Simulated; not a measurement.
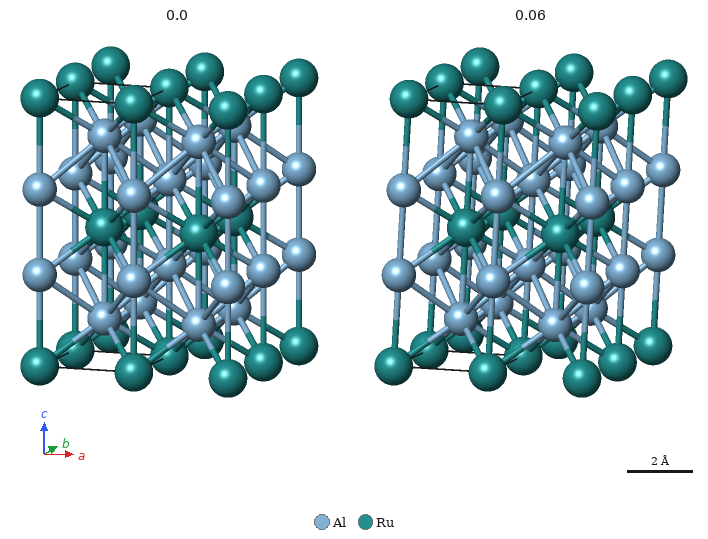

Crystalline Al2Ru (set up in I4/mmm), under shear of c along a (cell held, atoms relaxed), with energies (extrapolated to zero smearing) counted from the relaxed crystal, which is the row at zero. The picture shows the first and the last member. A ball-and-stick model of the cell of the calculation, repeated 2 × 2 × 1 with one cell outlined, seen slightly off an axis.

Computed with an electronic-structure code: DFT r2SCAN, scalar-relativistic, plane waves, PAW. Set-up: plane-wave cutoff 500 eV; k-point mesh 12 × 12 × 4; occupations gaussian; smearing width 0.1 eV; no spin polarisation; atoms relaxed in a fixed cell; force threshold 0.008 eV/Å.

```
strain  energy (meV/atom)  a (Å)  c (Å)
   0.0               0.00  3.122  8.445
  0.01               0.79  3.122  8.445
  0.02                  ?      ?      ?
  0.03               7.10  3.122  8.449
  0.04              12.58  3.122  8.452
  0.06              28.14  3.122  8.460
```

Q: One row is withheld. What does the calculation give there?

A: A parabola through three neighbouring rows (0.0, 0.01, 0.03) gives, with Lagrange weights, (−0.3333)(0.00) + (1.0000)(0.79) + (0.3333)(7.10) = 3.16 meV/atom. The calculation gives 3.16 meV/atom (a = 3.122 Å, c = 8.447 Å). The estimate is right to the digits shown. From the first member to the last: Al–Al 2.689 → 2.743 Å, Al–Ru 2.584 → 2.634 Å, Al–Al 2.689 → 2.639 Å.

The whole series:

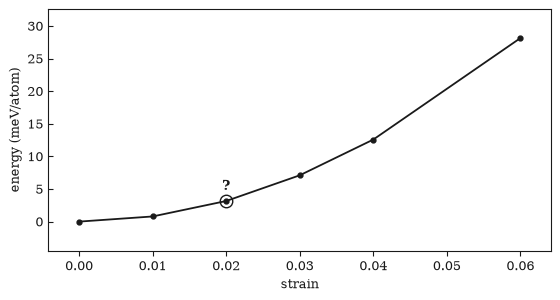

Whether another phase lies lower wasn't checked.

Wall time of the runs with 6 atoms in the input, where recorded: r2SCAN single point, 28 s on one thread of Intel Xeon Platinum 8375C (Ice Lake); r2SCAN relaxation (5 runs), 3.4 to 3.9 min each on one thread of AMD EPYC (Zen 3). Launch command: `dft run input.yaml --threads 1 --pin off --max-ram 2560MiB --backend cpu --events-out ev --progress --plain --runs-dir out`. The times give a sense of scale, and aren't a controlled comparison. The hosts were shared, and the program was a development build.
